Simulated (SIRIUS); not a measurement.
System: Sc, space group I4/mmm (No. 139).

The given structure:
```
Sc
1.0
    -1.91721    1.91721    1.71760
     1.91721   -1.91721    1.71760
     1.91721    1.91721   -1.71760
Sc
1
Direct
  0.00000 0.00000 0.00000
```

Calculation (SIRIUS 7.12.0): all-electron LAPW DFT, no spin polarisation; energies at scaled volumes of the given cell, shape and fractions fixed, counted from the fit's minimum, third-order Birch-Murnaghan fit. Level: PBE.

k mesh 10×10×10; occupations Fermi–Dirac; smearing width 0.05 eV; potentials all electron FP LAPW; program settings basis apw+lo standard, gk cutoff 3.67 1/bohr, pw cutoff 20 1/bohr.

Describe the result: the energy against volume. The volume takes the values 23.74, 24.24, 24.75, 25.25, 25.76, 26.26, 26.77 Å³/atom.

A third-order Birch–Murnaghan fit gives V0 = 24.85 Å³/atom, B0 = 51.7 GPa. The energy is 8.58 meV/atom at volume 23.74 Å³/atom and 21.56 meV/atom at 26.77 Å³/atom; the lowest computed point is at volume 24.75 Å³/atom (0.07 meV/atom).

```tsv
volume (Å³/atom)	energy (meV/atom)
23.74	8.58
24.24	2.51
24.75	0.07
25.25	1.01
25.76	5.06
26.26	12.01
26.77	21.56
```

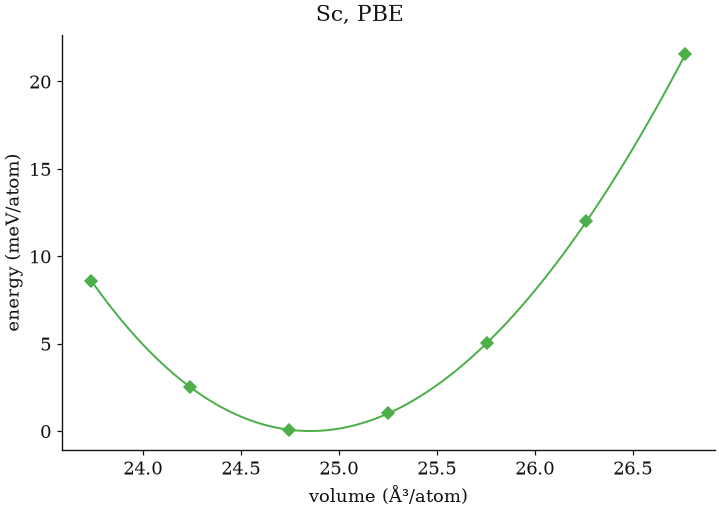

Caveats: the atomic fractions, and in a volume scan the shape, are frozen while scaling, which makes layered, chain and framework solids too stiff.

Cost: the PBE equation of state behind this took 2.7 min of wall time on one thread of Arm Neoverse V1. The host was shared, so the time is rough.
